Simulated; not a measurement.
Cell and atoms:

```
Se In
1.0
     3.94610    0.00000    0.00000
    -1.97305    3.41742    0.00000
     0.00000    0.00000   36.72257
Se In
2 2
Direct
  0.33333 0.66667 0.42555
  0.33333 0.66667 0.57445
  0.00000 0.00000 0.46202
  0.00000 0.00000 0.53798
```

> Describe what this structure looks like.

Chemical formula InSe. It has 4 atoms to the cell (2 In, 2 Se). The neighbours of Se are three In in a trigonal pyramidal arrangement at 2.64 Å. Each In atom has three Se and one In in a distorted tetrahedral arrangement (2.64 Å to Se, 2.79 Å to In) around it. The contacts within bonding distance build InSe layers parallel to (001).

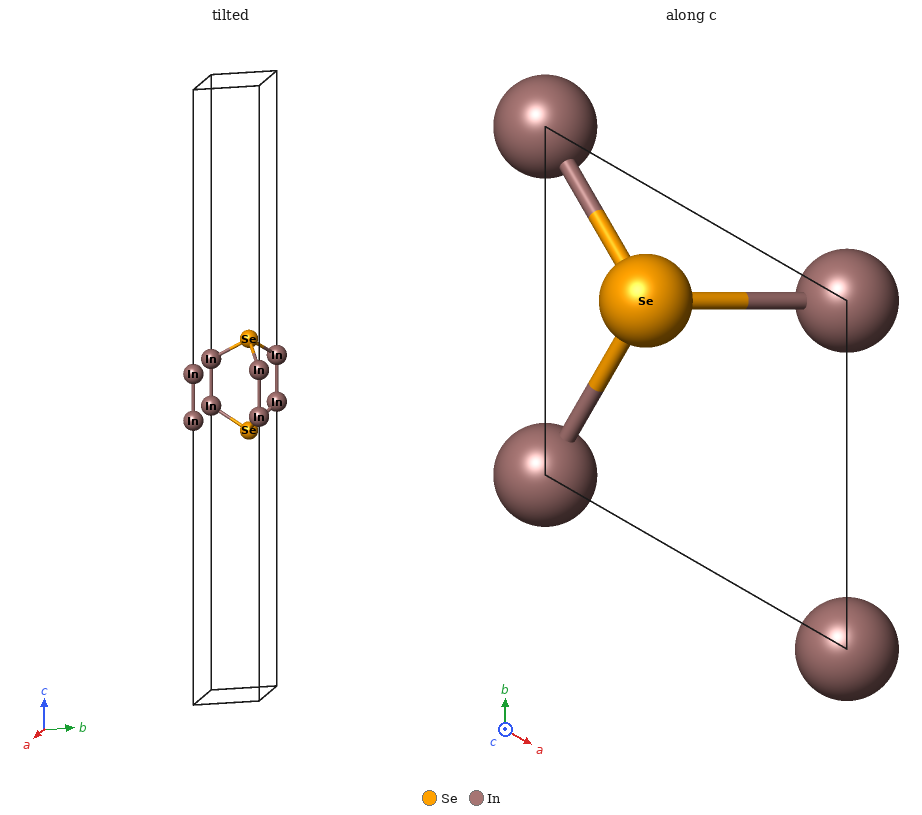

Crystal structure, ball-and-stick style, seen slightly off an axis and along the c axis. The lines enclose the simulation cell; boundary atoms appear with their images.

Origin of the cell: a structure based on an entry of the Materials Project, from which a slab or single sheet was cut. The cell was then strained or its atoms displaced on purpose. The atoms were relaxed in a fixed cell with DFT PBE+D3(BJ), scalar-relativistic, plane waves, PAW.

The PBE+D3(BJ) relaxation behind this (4 atoms in its input) needed 1.8 min of wall time on 2 threads of Arm Neoverse V1, with a peak memory of 0.81 GiB. The command was `dft run input.yaml --threads 2 --pin off --max-ram 5120MiB --backend cpu --events-out ev --progress --plain --runs-dir out`. The host was shared with other jobs. The program was a development build.
